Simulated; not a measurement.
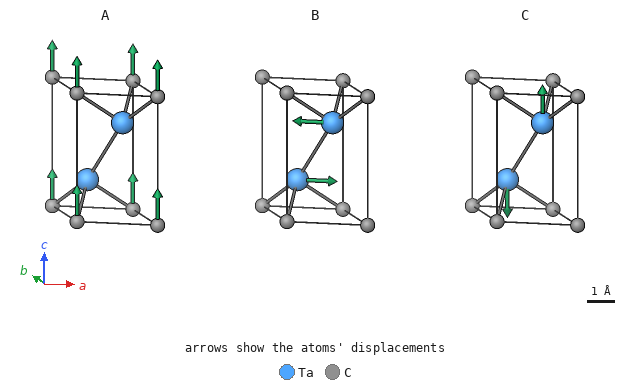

Three optical modes of solid Ta$_{2}$C at the zone centre, in no order (one member of each degenerate set). The green arrows are the displacements of the atoms (eigenvector over the root of the mass), of arbitrary overall length and sign. A ball-and-stick model of the cell of the calculation, seen slightly off an axis.

All numbers below come from an electronic-structure code, DFT LDA, scalar-relativistic, plane waves, PAW. Settings: plane-wave cutoff 420 eV; k-point mesh 18 × 18 × 10; occupations fermi dirac; smearing width 0.15 eV; no spin polarisation.

The frequencies depend somewhat on the k-mesh and the smearing.

Order them from the lowest to the highest frequency (imaginary ones first).

B (130 cm⁻¹), C (220 cm⁻¹), A (655 cm⁻¹). B, E_g: The C atoms stay at rest; all motion is along a; atoms of one kind move against one another, with no net shift of their sublattice. C, A₁g: The C atoms stay at rest; all motion is along c; atoms of one kind move against one another, with no net shift of their sublattice. A, A₂u: The Ta atoms hardly move; the C sublattice moves as a whole against them, along c; the kinetic energy is shared as C 97 %, Ta 3 %. The crystal is metallic in this run.

A run of the LDA phonon calculation behind this took 4.6 min on one thread of Arm Neoverse V2, with a peak memory of 2 GiB. Command: `dft run input.yaml --threads 1 --pin off --max-ram 3072MiB --backend cpu --events-out ev --progress --plain --runs-dir out`. The host was shared, so the time is rough. The program was a development build.
